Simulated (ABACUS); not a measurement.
## Geometry relaxation, with input and output: InP (part 2 of 2)

The same run, continued: InP (F-43m, 2 atoms in the cell); Kohn-Sham DFT of a periodic cell, AM05, SSSP 1.3 efficiency PBE, no spin polarisation (ABACUS 3.10.1); cutoff 748.31 eV, 6×6×6 k-mesh, fermi-dirac of 0.05 eV. The structure derives from an entry of the Crystallography Open Database.

Geometry of the input (Å; fractional positions):
```
-2.9305  0.0000  2.9305
0.0000  2.9305  2.9305
-2.9305  2.9305  0.0000
In 0.0000  0.0000  0.0000
P  0.2500  0.2500  0.2500
```

The program's output, continued
```
 PW ALGORITHM --------------- ION=   1  ELEC=   5--------------------------------

 Density error is 2.76137383073e-06
                          Error Threshold = 1.41440821125e-07
----------------------------------------------------------
     Energy           Rydberg                 eV
----------------------------------------------------------
 E_KohnSham     -158.2715305760      -2153.3946470153
 E_Harris       -158.2818989113      -2153.5357154531
 E_Fermi        0.5321063362         7.2396781147
----------------------------------------------------------

 PW ALGORITHM --------------- ION=   1  ELEC=   6--------------------------------

 Density error is 8.10936024015e-07
                          Error Threshold = 1.53409657263e-08
----------------------------------------------------------
     Energy           Rydberg                 eV
----------------------------------------------------------
 E_KohnSham     -158.2715310776      -2153.3946538401
 E_Harris       -158.2778749970      -2153.4809672906
 E_Fermi        0.5322705920         7.2419129296
----------------------------------------------------------

 PW ALGORITHM --------------- ION=   1  ELEC=   7--------------------------------

 Density error is 3.01713944171e-08
                          Error Threshold = 4.50520013341e-09
----------------------------------------------------------
     Energy           Rydberg                 eV
----------------------------------------------------------
 E_KohnSham     -158.2715313401      -2153.3946574104
 E_Harris       -158.2698837444      -2153.3722407213
 E_Fermi        0.5322659945         7.2418503766
----------------------------------------------------------

 PW ALGORITHM --------------- ION=   1  ELEC=   8--------------------------------

 Density error is 1.91761675191e-10
                          Error Threshold = 1.67618857873e-10
----------------------------------------------------------
     Energy           Rydberg                 eV
----------------------------------------------------------
 E_KohnSham     -158.2715313549      -2153.3946576120
 E_KS(sigma->0) -158.2715308328      -2153.3946505093
 E_Harris       -158.2714916941      -2153.3941179991
 E_band         -3.9976038351        -54.3901905043
 E_one_elec     -60.3114320346       -820.5791302100
 E_Hartree      43.1254394854        586.7517057561
 E_xc           -51.3651335650       -698.8584950157
 E_Ewald        -89.7204041966       -1220.7087239371
 E_entropy(-TS) -0.0000010441        -0.0000142054
 E_descf        0.0000000000         0.0000000000
 E_exx          0.0000000000         0.0000000000
 E_Fermi        0.5322965641         7.2422662976
----------------------------------------------------------

 charge density convergence is achieved
 final etot is -2153.3946576 eV
 EFERMI = 7.2422662976 eV

 STATE ENERGY(eV) AND OCCUPATIONS    NSPIN == 1
[... levels at 4 further k points ...]

------------------------------------------------------------------------------------------
 TOTAL-FORCE (eV/Angstrom)
------------------------------------------------------------------------------------------
                       In1         0.0000000000         0.0000000000         0.0000000000
                        P1         0.0000000000         0.0000000000         0.0000000000
------------------------------------------------------------------------------------------

----------------------------------------------------------------
 TOTAL-STRESS (KBAR)
----------------------------------------------------------------
        12.0863608307         0.0000000000        -0.0000000000
         0.0000000000        12.0863608307         0.0000000000
         0.0000000000         0.0000000000        12.0863608307
----------------------------------------------------------------
 TOTAL-PRESSURE: 12.086361 KBAR

 Largest gradient in force is 0.000000 eV/A.
 Threshold is 0.005000 eV/A.

 Largest gradient in stress is 12.086361 kbar.
 Threshold is 0.200000 kbar.

 Relaxation is not converged yet!
DIRECT COORDINATES
    atom                   x                   y                   z     mag                  vx                  vy                  vz
taud_In1            0.0000000000        0.0000000000        0.0000000000  0.0000        0.0000000000        0.0000000000        0.0000000000
taud_P1            0.2500000000        0.2500000000        0.2500000000  0.0000        0.0000000000        0.0000000000        0.0000000000

                          Volume (Bohr^3) = 349.430692
                             Volume (A^3) = 51.780224

 Lattice vectors: (Cartesian coordinate: in unit of a_0)
            -0.504746           +0.000000           +0.504746
            +0.000000           +0.504746           +0.504746
            -0.504746           +0.504746           +0.000000
 Reciprocal vectors: (Cartesian coordinate: in unit of 2 pi/a_0)
            -0.990597           -0.990597           +0.990597
            +0.990597           +0.990597           +0.990597
            -0.990597           +0.990597           -0.990597

 -------------------------------------------
 STEP OF RELAXATION : 2
 -------------------------------------------

[... set-up of the moved cell ...]

 PW ALGORITHM --------------- ION=   2  ELEC=   1--------------------------------
 Notice: Threshold on eigenvalues was too large.
 hsover_error=0.180000 > DRHO=0.000205
 Origin diag ethr = 0.010000
 New diag ethr = 0.000001

 Density error is 0.000011320586
                          Error Threshold = 0.000001139497
----------------------------------------------------------
     Energy           Rydberg                 eV
----------------------------------------------------------
 E_KohnSham     -158.2724707229      -2153.4074383699
 E_Harris       -158.2717058925      -2153.3970323179
 E_Fermi        0.5015840085         6.8244005415
----------------------------------------------------------

[... 2 further cycles ...]
 PW ALGORITHM --------------- ION=   2  ELEC=   4--------------------------------

 Density error is 0.000000001575
                          Error Threshold = 0.000000006550
----------------------------------------------------------
     Energy           Rydberg                 eV
----------------------------------------------------------
 E_KohnSham     -158.2717030817      -2153.3969940759
 E_KS(sigma->0) -158.2717011232      -2153.3969674291
 E_Harris       -158.2716135348      -2153.3957757267
 E_band         -4.3713016507        -59.4746101264
 E_one_elec     -61.6455546148       -838.7307991314
 E_Hartree      43.5854484523        593.0104488370
 E_xc           -51.3348502219       -698.4464689938
 E_Ewald        -88.8767427804       -1209.2301214941
 E_entropy(-TS) -0.0000039170        -0.0000532936
 E_descf        0.0000000000         0.0000000000
 E_exx          0.0000000000         0.0000000000
 E_Fermi        0.5008998864         6.8150925832
----------------------------------------------------------

 charge density convergence is achieved
 final etot is -2153.39699407592 eV
 EFERMI = 6.81509258321 eV

 STATE ENERGY(eV) AND OCCUPATIONS    NSPIN == 1
[... levels at 4 further k points ...]

------------------------------------------------------------------------------------------
 TOTAL-FORCE (eV/Angstrom)
------------------------------------------------------------------------------------------
                       In1         0.0000000000         0.0000000000         0.0000000000
                        P1         0.0000000000         0.0000000000         0.0000000000
------------------------------------------------------------------------------------------

----------------------------------------------------------------
 TOTAL-STRESS (KBAR)
----------------------------------------------------------------
        -6.3502827762         0.0000000000         0.0000000000
         0.0000000000        -6.3502827762        -0.0000000000
        -0.0000000000        -0.0000000000        -6.3502827762
----------------------------------------------------------------
 TOTAL-PRESSURE: -6.350283 KBAR

 Largest gradient in force is 0.000000 eV/A.
 Threshold is 0.005000 eV/A.

 Largest gradient in stress is 6.350283 kbar.
 Threshold is 0.200000 kbar.

 Relaxation is not converged yet!
DIRECT COORDINATES
    atom                   x                   y                   z     mag                  vx                  vy                  vz
taud_In1            0.0000000000        0.0000000000        0.0000000000  0.0000        0.0000000000        0.0000000000        0.0000000000
taud_P1            0.2500000000        0.2500000000        0.2500000000  0.0000        0.0000000000        0.0000000000        0.0000000000

                          Volume (Bohr^3) = 345.862998
                             Volume (A^3) = 51.251547

 Lattice vectors: (Cartesian coordinate: in unit of a_0)
            -0.503023           +0.000000           +0.503023
            +0.000000           +0.503023           +0.503023
            -0.503023           +0.503023           +0.000000
 Reciprocal vectors: (Cartesian coordinate: in unit of 2 pi/a_0)
            -0.993991           -0.993991           +0.993991
            +0.993991           +0.993991           +0.993991
            -0.993991           +0.993991           -0.993991

 -------------------------------------------
 STEP OF RELAXATION : 3
 -------------------------------------------

[... set-up of the moved cell ...]

 PW ALGORITHM --------------- ION=   3  ELEC=   1--------------------------------
 Notice: Threshold on eigenvalues was too large.
 hsover_error=0.180000 > DRHO=0.000043
 Origin diag ethr = 0.010000
 New diag ethr = 0.000000

 Density error is 0.000021202421
                          Error Threshold = 0.000000240267
----------------------------------------------------------
     Energy           Rydberg                 eV
----------------------------------------------------------
 E_KohnSham     -158.2717760425      -2153.3979867582
 E_Harris       -158.2734715027      -2153.4210546778
 E_Fermi        0.5112299144         6.9556398232
----------------------------------------------------------

[... 3 further cycles ...]
 PW ALGORITHM --------------- ION=   3  ELEC=   5--------------------------------

 Density error is 0.000000001265
                          Error Threshold = 0.000000000084
----------------------------------------------------------
     Energy           Rydberg                 eV
----------------------------------------------------------
 E_KohnSham     -158.2717816372      -2153.3980628783
 E_KS(sigma->0) -158.2717804156      -2153.3980462566
 E_Harris       -158.2717533022      -2153.3976773604
 E_band         -4.2371333679        -57.6491569898
 E_one_elec     -61.1635565545       -832.1728790865
 E_Hartree      43.4187365375        590.7422168703
 E_xc           -51.3456632376       -698.5935876209
 E_Ewald        -89.1812959392       -1213.3737797978
 E_entropy(-TS) -0.0000024433        -0.0000332433
 E_descf        0.0000000000         0.0000000000
 E_exx          0.0000000000         0.0000000000
 E_Fermi        0.5121579472         6.9682663581
----------------------------------------------------------

 charge density convergence is achieved
 final etot is -2153.39806287827 eV
 EFERMI = 6.96826635814 eV

 STATE ENERGY(eV) AND OCCUPATIONS    NSPIN == 1
 1/4 kpoint (Cartesian) = 0.00000 0.00000 0.00000 (2277 pws)
       1      -7.489312       0.009259
       2      -7.489312       0.009259
       3      -7.489312       0.009259
       4      -7.344678       0.009259
       5      -7.344678       0.009259
       6      -4.770338       0.009259
       7       6.650226       0.009243
       8       6.650226       0.009243
       9       6.650226       0.009243
      10       7.230531       0.000049
      11      10.662516       0.000000
      12      10.662516       0.000000
      13      10.662516       0.000000

 2/4 kpoint (Cartesian) = -0.16567 0.16567 0.16567 (2334 pws)
       1      -7.519305       0.074074
       2      -7.477444       0.074074
       3      -7.477444       0.074074
       4      -7.344219       0.074074
       5      -7.344219       0.074074
       6      -4.464066       0.074074
       7       4.448463       0.074074
       8       6.348636       0.074074
       9       6.348636       0.074074
      10       8.350629       0.000000
      11      11.083673       0.000000
      12      11.097922       0.000000
      13      11.097922       0.000000

 3/4 kpoint (Cartesian) = -0.33133 0.33133 0.33133 (2334 pws)
       1      -7.575168       0.074074
       2      -7.458608       0.074074
       3      -7.458608       0.074074
       4      -7.337985       0.074074
       5      -7.337985       0.074074
       6      -3.673949       0.074074
       7       2.101260       0.074074
       8       5.882200       0.074074
       9       5.882200       0.074074
      10       8.206621       0.000000
      11      11.443675       0.000000
      12      11.443675       0.000000
      13      12.873357       0.000000

 4/4 kpoint (Cartesian) = -0.49700 0.49700 0.49700 (2362 pws)
       1      -7.601473       0.037037
       2      -7.452273       0.037037
       3      -7.452273       0.037037
       4      -7.331624       0.037037
       5      -7.331624       0.037037
       6      -3.086900       0.037037
       7       0.957014       0.037037
       8       5.689682       0.037037
       9       5.689682       0.037037
      10       8.051836       0.000000
      11      11.391621       0.000000
      12      11.391621       0.000000
      13      13.732729       0.000000

------------------------------------------------------------------------------------------
 TOTAL-FORCE (eV/Angstrom)
------------------------------------------------------------------------------------------
                       In1         0.0000000000         0.0000000000         0.0000000000
                        P1         0.0000000000         0.0000000000         0.0000000000
------------------------------------------------------------------------------------------

----------------------------------------------------------------
 TOTAL-STRESS (KBAR)
----------------------------------------------------------------
        -0.0132175447         0.0000000000        -0.0000000000
         0.0000000000        -0.0132175447        -0.0000000000
         0.0000000000        -0.0000000000        -0.0132175447
----------------------------------------------------------------
 TOTAL-PRESSURE: -0.013218 KBAR

 Largest gradient in force is 0.000000 eV/A.
 Threshold is 0.005000 eV/A.

 Largest gradient in stress is 0.013218 kbar.
 Threshold is 0.200000 kbar.

 Relaxation is converged!

 --------------------------------------------
 !FINAL_ETOT_IS -2153.3980628782724125 eV
 --------------------------------------------
```

Trajectory as extended XYZ (Å, eV, eV/Å), 3 frames, from step=0 to step=2
```
2
Lattice="-2.9305 0.0000 2.9305 0.0000 2.9305 2.9305 -2.9305 2.9305 0.0000" Properties=species:S:1:pos:R:3:forces:R:3 step=0 energy=-2153.39466 pressure_GPa=1.21
In    0.0000    0.0000    0.0000    0.0000   0.0000   0.0000
P    -1.4652    1.4652    1.4652    0.0000   0.0000   0.0000
2
Lattice="-2.9583 0.0000 2.9583 0.0000 2.9583 2.9583 -2.9583 2.9583 0.0000" Properties=species:S:1:pos:R:3:forces:R:3 step=1 energy=-2153.39699 pressure_GPa=-0.64
In    0.0000    0.0000    0.0000    0.0000   0.0000   0.0000
P    -1.4792    1.4792    1.4792    0.0000   0.0000   0.0000
2
Lattice="-2.9482 0.0000 2.9482 0.0000 2.9482 2.9482 -2.9482 2.9482 0.0000" Properties=species:S:1:pos:R:3:forces:R:3 step=2 energy=-2153.39806 pressure_GPa=-0.00
In    0.0000    0.0000    0.0000    0.0000   0.0000   0.0000
P    -1.4741    1.4741    1.4741    0.0000   0.0000   0.0000
```

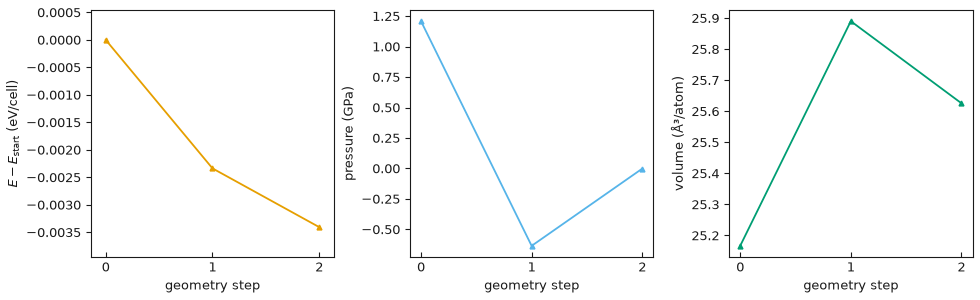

Figure 1. Progress of the relaxation, step by step (steps are counted from 0).

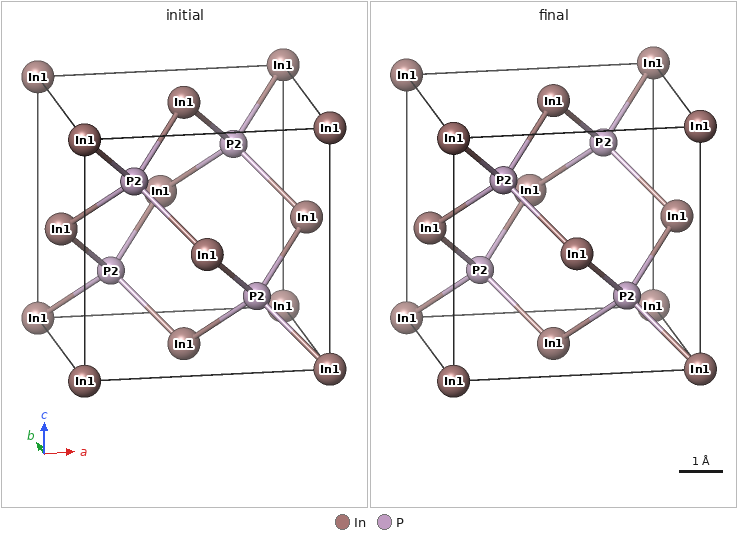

Figure 2. Before (left) and after (right) the relaxation, at one scale (ball-and-stick view of the cell 4 times as large as that of the calculation, set on its symmetry axes, seen slightly off an axis). The atoms keep their places relative to the cell (all moves are under 0.005 Å). The volume changes by +1.8 %, with a = b = c 5.861 → 5.896 Å (+0.6 %). Distances before and after: In1–P2 2.538 → 2.553 Å. The space group stays F-43m (No. 216). The energy falls by 3.4 meV per cell of the calculation in 2 geometry steps. All forces vanish by symmetry, so only the cell relaxes. Pressure: 1.21 GPa at the start and 0.00 GPa at the end. (Atoms are counted from 1 in the order of the input.)

Summary

| quantity | value |
| --- | --- |
| outcome | converged |
| space group (tolerance 0.01 Å) | F-43m (216) |
| electrons treated | 18 |
| free energy | −2153.3981 eV |
| Fermi energy | 6.968 eV |
| gap on the k-point mesh | 0.58 eV |
| pressure | 0.00 GPa |
| final volume | 51.25 Å³ |
| largest force (length of the vector) at the end | under 0.001 eV/Å |
| final cell | a = 4.169 Å, b = 4.169 Å, c = 4.169 Å, α = 60.00°, β = 60.00°, γ = 60.00° |

Hardware used: 4 MPI ranks of AMD EPYC 9R45 (Zen 5). The host was shared with other jobs.
